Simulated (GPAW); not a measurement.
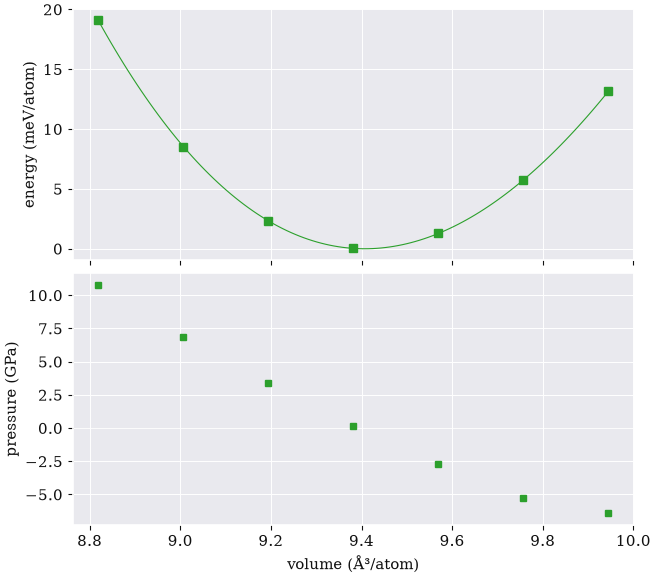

Plotted: energy and pressure against volume for MgO₂, space group Pa-3 (No. 205).

Structure:
```cif
data_structure
_symmetry_space_group_name_H-M 'P 1'
_symmetry_Int_Tables_number 1
_cell_length_a 4.8286
_cell_length_b 4.8286
_cell_length_c 4.8286
_cell_angle_alpha 90.000
_cell_angle_beta 90.000
_cell_angle_gamma 90.000
_cell_volume 112.58
loop_
_atom_site_label
_atom_site_type_symbol
_atom_site_fract_x
_atom_site_fract_y
_atom_site_fract_z
_atom_site_occupancy
Mg1 Mg 0.00000 0.00000 0.00000 1
Mg2 Mg 0.50000 0.00000 0.50000 1
Mg3 Mg 0.50000 0.50000 0.00000 1
Mg4 Mg 0.00000 0.50000 0.50000 1
O1 O 0.58942 0.91058 0.08942 1
O2 O 0.91058 0.08942 0.58942 1
O3 O 0.08942 0.58942 0.91058 1
O4 O 0.41058 0.41058 0.41058 1
O5 O 0.58942 0.58942 0.58942 1
O6 O 0.91058 0.41058 0.08942 1
O7 O 0.08942 0.91058 0.41058 1
O8 O 0.41058 0.08942 0.91058 1
```

Method: PAW DFT in plane waves, on a grid or in atomic orbitals, no spin polarisation; energies at scaled volumes of the given cell, shape and fractions fixed, counted from the fit's minimum, third-order Birch-Murnaghan fit (GPAW 26.7.0). Level: AM05 with D4.

- k mesh: 4×4×4
- occupations: Fermi–Dirac
- smearing width: 0.05 eV
- potentials: PAW data sets made by gpaw setup for the functional
- wave cutoff: 800 eV
- program settings: basis pw

Q: What equilibrium volume and bulk modulus follow from the curve?

A: A third-order Birch–Murnaghan fit gives V0 = 9.41 Å³/atom, B0 = 150 GPa and B′ = 3.8.

Q: What does the pressure do across the range?

A: It falls from 10.79 GPa at volume 8.8189 Å³/atom to −6.41 GPa at 9.9447 Å³/atom, and changes sign near 9.39 Å³/atom.

Limits of the calculation: coarse k mesh; the atomic fractions, and in a volume scan the shape, are frozen while scaling, which makes layered, chain and framework solids too stiff.

Time and hardware: the AM05+D4 equation of state behind this (12 atoms in its input) took 9 min of wall time on one thread of Intel Xeon Platinum 8488C (Sapphire Rapids). The host was shared, so the time is rough.
